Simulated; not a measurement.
Consider LuP.

```xyz
2
Lattice="-2.7619 0.0000 -2.7619 -2.7619 2.7619 0.0000 0.0000 2.7619 -2.7619" Properties=species:S:1:pos:R:3 pbc="T T T"
Lu   -2.7264    2.7094   -0.1064
P    -2.7964    2.7970   -2.8864
```

Space group P1; a structure from a database of computed crystals, not necessarily the ambient phase; changed on purpose from its base cell (atoms moved at random by about 0.15 A); not relaxed (largest force 0.6 eV/Å); computed pressure about 3 GPa in this cell.

Method: Kohn-Sham DFT of a periodic cell, RPBE, spin-orbit coupling, built-in PAW.

### What will maps of the valence pseudo-density and electron localisation function show?

Lu–P (2.68 Å): the density is about 0.34 e/Å³ at the midpoint; the ELF peaks at about 0.85 in the valence shell of P, 0.9 Å from its nucleus, and is about 0.35 at the midpoint.
Lu–P (2.75 Å): the density is about 0.3 e/Å³ at the midpoint; the ELF peaks at about 0.85 in the valence shell of P, 0.9 Å from its nucleus, and is about 0.35 at the midpoint.
Lu–P (2.85 Å): the density is about 0.25 e/Å³ at the midpoint; the ELF peaks at about 0.85 in the valence shell of P, 0.9 Å from its nucleus, and is about 0.35 at the midpoint.

### Does the calculation give a band gap?

It has no gap at the Fermi level at this level of theory.

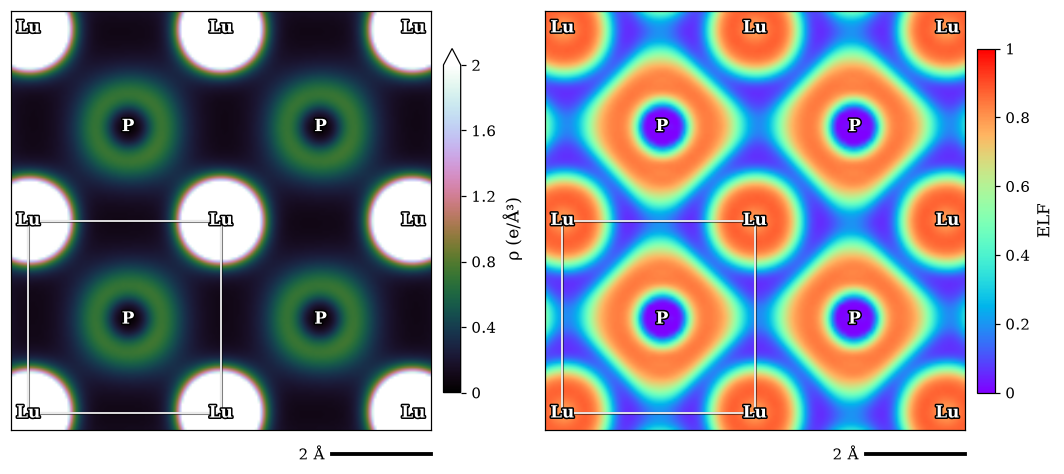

Computed valence pseudo-density and electron localisation function on the (110) plane of the conventional cell, in this order. 

The density is the valence pseudo-density of a PAW calculation; it isn't the true density close to the nuclei.

The run behind this (2 atoms in its input) needed 36 s of wall time on one thread of AMD EPYC 9B14 (Zen 4), with a peak memory of 0.7 GiB. The command was `dft run input.yaml --threads 1 --pin off --max-ram 2560MiB --backend cpu --events-out ev --progress --plain --runs-dir out`. The host was shared, so the time is rough. The program was a development build.
